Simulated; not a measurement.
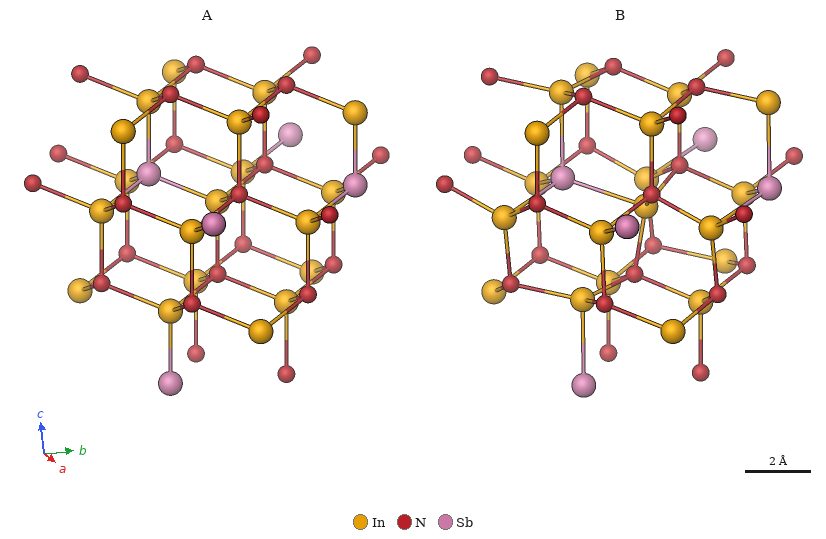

Two geometries of solid In$_{6}$SbN$_{5}$ (set up in Cm), drawn at one scale. One is the start of a relaxation, the other its converged end. Style: ball-and-stick. Shown: the atoms within 5.8 Å of the atom that moves most (axes of the conventional cell (2 times the calculation's cell)), slightly off an axis. Lengths and directions refer to the drawn axes.

Theory: DFT PBE, scalar-relativistic, plane waves, PAW. (plane-wave cutoff 420 eV; k-point mesh 6 × 6 × 6; occupations gaussian; smearing width 0.1 eV; no spin polarisation; cell and atoms relaxed; force threshold 0.015 eV/Å; at most 60 steps)

> Which one is relaxed?

Structure B is the relaxed one. Case: 1 of 6 N sites taken by Sb, cell and atoms relaxed. Over 5 accepted moves (6 points after the start) the energy falls by 455 meV per atom. Largest force component: 4.9 eV/Å at the start, 0.012 eV/Å at the end. Pressure: 7.25 GPa at the start and −0.01 GPa at the end. At 1 point the geometry stayed and the basis and grid were re-selected for the new cell (energy shift of 0.2 meV per atom at most each time). The largest moves relative to the cell, 0.47 Å, are those of In atoms. By element the largest moves are In 0.47 Å, N 0.12 Å, Sb 0.08 Å. Cell: a 6.506 → 6.473 Å (−0.5 %), b 11.269 → 11.312 Å (+0.4 %), c 6.506 → 6.440 Å (−1.0 %), β 109.5° → 109.0°. Volume −0.8 %. Near-neighbour distances that change, for instance: In–Sb 2.300 → 2.719 Å, In–Sb 2.300 → 2.693 Å, In–N 2.300 → 2.164 Å, In–N 2.300 → 2.186 Å. Among the angles between lasting bonds that change: In–N–In 109.5° → 92.5°, N–In–N 109.5° → 123.5°, N–In–Sb 109.5° → 97.1°. The space group stays Cm (No. 8).

The PBE cell relaxation behind this (12 atoms in its input) took 6.2 min (wall time) on 2 threads of Arm Neoverse V2, with a peak memory of 1.1 GiB. Command: `dft run input.yaml --threads 2 --pin off --max-ram 5120MiB --backend cpu --events-out ev --progress --plain --runs-dir out`. The host was shared, and the program was a development build.
